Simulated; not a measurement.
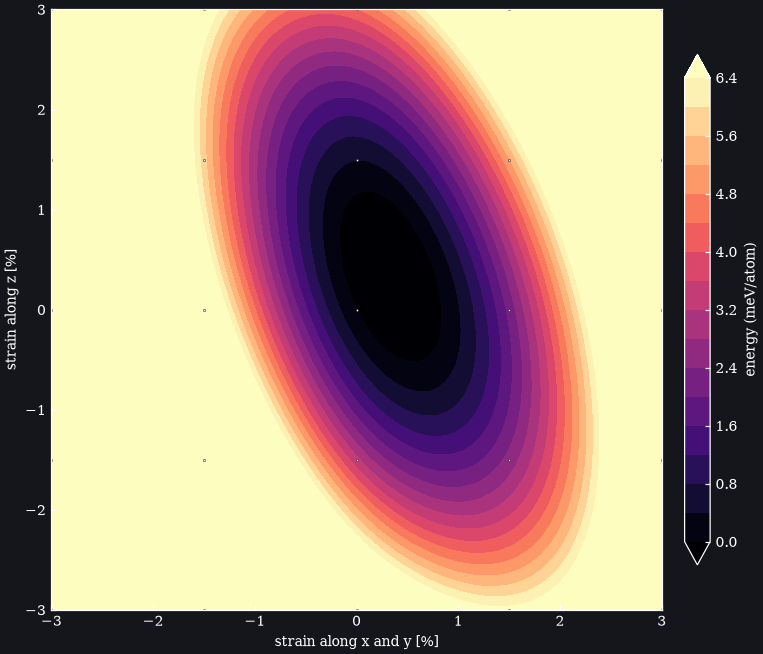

Ge (Fd-3m, No. 227; 2 atoms in the cell). The cell is strained homogeneously, by one strain along x and y and another along z, with fractional coordinates fixed (x, y and z along the cube axes). Coordinates scanned: (1) strain along x and y; (2) strain along z. The grid has 5 × 5 points. Energies: meV/atom, counted from the lowest grid point. The reference cell is the one listed in the database, not relaxed at this level. These are results of DFT PBEsol, scalar-relativistic, plane waves, PAW, not measurements. Settings: cutoff 420 eV, k-mesh 14×14×14, gaussian smearing 0.15 eV, no spin polarisation.

In the figure: filled contours, dots at the grid points, one colour for all values above the top of the scale. Between grid points the surface is interpolated.

Q: Estimate the clamped-ion elastic constants that this map fixes.

A: With the cell volume of 45.3 Å³, the curvatures of the interpolated surface at its minimum give C₁₁ + C₂₂ + 2C₁₂ ≈ 320 GPa, C₃₃ ≈ 114 GPa and C₁₃ + C₂₃ ≈ 87 GPa (clamped ions, Cartesian axes of the cell). A stretch of 1 % along z with free sides (kept equal in x and y) would change the in-plane lengths by about −0.28 %.
